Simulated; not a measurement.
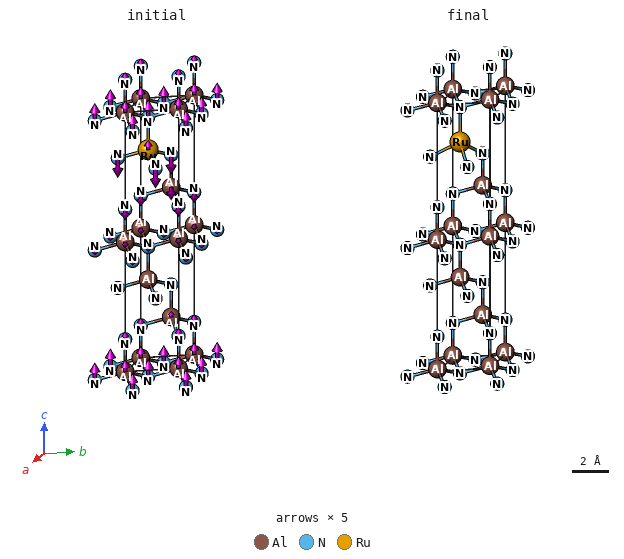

The structure of a crystal of Al5RuN6 (set up in P3m1) before (left) and after (right) a relaxation, at one scale. The purple arrows give the displacements (the part carried along by the change of the cell is left out), 5 times their true length.

The picture is a ball-and-stick view of the cell of the calculation, seen slightly off an axis.

Case: superlattice of 5 and 1 planes along [1 1 1].

Computed with DFT PBE, scalar-relativistic, plane waves, PAW.

Input file:
```yaml
crystal:
  lattice:
    - [3.1304568332, 0.0, 0.0]
    - [-1.5652284166, 2.711055143, 0.0]
    - [0.0, 0.0, 15.3360438061]
  atoms:
    - { symbol: Al, position: [0.0, 0.0, 0.0] }
    - { symbol: "N", position: [0.0, 0.0, 0.125] }
    - { symbol: Al, position: [0.3333333333, 0.6666666667, 0.1666666667] }
    - { symbol: "N", position: [0.3333333333, 0.6666666667, 0.2916666667] }
    - { symbol: Al, position: [0.6666666667, 0.3333333333, 0.3333333333] }
    - { symbol: "N", position: [0.6666666667, 0.3333333333, 0.4583333333] }
    - { symbol: Al, position: [1.0, 1.0, 0.5] }
    - { symbol: "N", position: [0.0, 0.0, 0.625] }
    - { symbol: Al, position: [0.3333333333, 0.6666666667, 0.6666666667] }
    - { symbol: "N", position: [0.3333333333, 0.6666666667, 0.7916666667] }
    - { symbol: Ru, position: [0.6666666667, 0.3333333333, 0.8333333333] }
    - { symbol: "N", position: [0.6666666667, 0.3333333333, 0.9583333333] }
basis:
  ecutwfc: 420
kpoints:
  mp_grid: { grid: [12, 12, 4] }
hamiltonian:
  xc: pbe
scf:
  occupations: { method: gaussian, width: 0.1 }
output:
  forces: true
  stress: true
  eigenvalues: true
  populations: true
relax:
  adjacent_minimum: "off"
  f_tol: 0.01
  max_steps: 45
  cell: { stress_tol: 0.05 }
```

Command:
```bash
dft run input.yaml --threads 2 --pin off --max-ram 5120MiB --backend cpu --events-out ev --progress --plain --runs-dir out
```

Describe what moved and what it gained.

Over 7 accepted moves (11 points after the start) the energy falls by 0.615 eV per cell of the calculation. Largest force component: 3.1 eV/Å at the start, 0.0019 eV/Å at the end. Pressure: 3.01 GPa at the start and −0.01 GPa at the end. The line search rejected the trial steps at points 5, 7 of the run, counted from 0. At 2 points the geometry stayed and the basis and grid were re-selected for the new cell (energy shift of 0.7 meV per cell of the calculation at most each time). N10 moves most relative to the cell: 0.24 Å along −c. Largest moves by element: N 0.24 Å, Al 0.16 Å, Ru 0.12 Å. Cell: a = b 3.130 → 3.081 Å (−1.6 %), c 15.336 → 15.739 Å (+2.6 %). Volume −0.6 %. Among the contacts that change: Ru11–N12 1.917 → 2.059 Å, N10–Ru11 1.917 → 2.046 Å, Al1–N12 1.917 → 1.873 Å, Al9–N10 1.917 → 1.888 Å. Bond angles that change, for instance: N10–Ru11–N10 109.5° → 97.7°, Ru11–N10–Ru11 109.5° → 97.7°, Al9–N10–Ru11 109.5° → 119.6°. The space group stays P3m1 (No. 156).

Run time: the PBE cell relaxation behind this (12 atoms in its input) took 4.2 min of wall time on 2 threads of Intel Xeon Platinum 8488C (Sapphire Rapids), with a peak memory of 0.64 GiB. The host was shared, and the program was a development build.
